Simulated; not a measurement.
The cell of ZnO in space group P6_3mc. The cell is taken from a calculation's input that goes back to an entry of the Crystallography Open Database (an earlier step may have relaxed or displaced it).

Space group P6_3mc (No. 186). a = 3.249 Å, b = 3.249 Å, c = 5.204 Å, α = 90.00°, β = 90.00°, γ = 120.00°
```csv
atom,site,symmetry,x,y,z
Zn,2b,3m.,0.3333,0.6667,0.0000
O,2b,3m.,0.3333,0.6667,0.3821
```

At each point the valence sum V of a Zn2+ ion is computed from the anions within 5 Å (s = exp((R0 − d)/b), R0 fitted to published crystal structures with b = 0.37 Å; R0: Zn2+–O 1.689 Å). The other Zn2+ ions are ignored. This is an empirical screen for pathways, not an energy calculation.

Q: Along which directions could Zn2+ move by this screen (counting the regions that come within 0.6 Å of a Zn site)?

A: Already below about 0.06 v.u. the regions form a three-dimensional network. These are grid estimates, good to about 0.1 v.u.

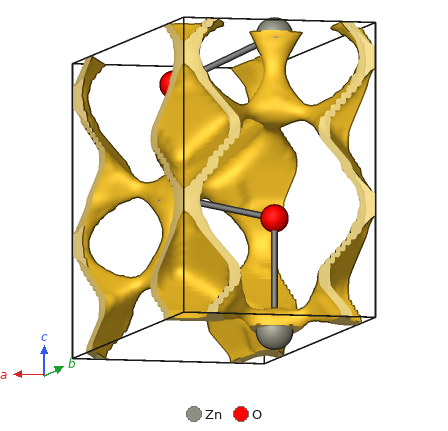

Bond-valence mismatch map for Zn2+ in ZnO (P6_3mc): the yellow surface encloses the points where |V − 2| < 0.1 v.u. (1×1×1 cells, view from a free direction). Pale faces close the region where the drawn box cuts it. At this level they form a three-dimensional network.

Q: What is the valence sum at the Zn sites themselves?

A: 1.88 v.u., against the formal 2.

The run behind this (4 atoms in its input) needed 92 s on one thread (processor not recorded). The program was a development build.
